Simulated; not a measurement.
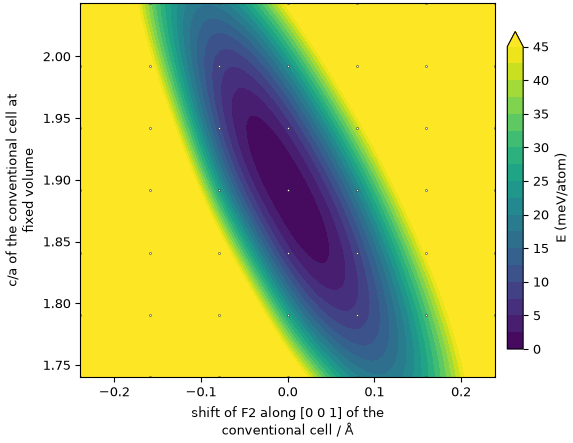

PbF4 (I4/mmm, No. 139; 5 atoms in the cell). The energy is mapped over a free internal coordinate and the cell. First axis: shift of F2 along [0 0 1] of the conventional cell, Cartesian (0 0 1), its symmetry partners moved as symmetry demands (measured in the relaxed cell). Second axis: c/a of the conventional cell at fixed volume. Nothing is relaxed (all other coordinates fixed). The grid has 7 × 7 points. Points are written as (first, second). Energies: meV/atom, counted from the lowest grid point. The band gap closes in part of the range. All numbers below come from DFT PBE+D3(BJ), scalar-relativistic, plane waves, PAW. Settings: cutoff 520 eV, k-mesh 10×10×10, gaussian smearing 0.05 eV, no spin polarisation.

Drawn: filled contours, dots at the grid points, one colour for all values above the top of the scale. Between grid points the surface is interpolated.

**Where is the minimum, and how stiff is the well along each coordinate?**

The interpolated minimum is at the first coordinate ≈ 0.000 Å, the second coordinate ≈ 1.892. The curvatures there are about 36 eV/Å² and 23 eV, with a cross term of about 24 eV/Å (per cell of 5 atoms). Round the minimum the valley is strongly tilted: raising the first coordinate shifts the best value of the second coordinate downwards (coupling k₁₂/√(k₁₁k₂₂) about 0.8).

Cost: the run behind this (5 atoms in its input) took 14 min (wall time) on one thread of Arm Neoverse V1. Launch command: `dft run input.yaml --threads 1 --pin off --max-ram 2048MiB --backend cpu --events-out ev --progress --plain --runs-dir out`. The host was shared with other jobs. The program was a development build.
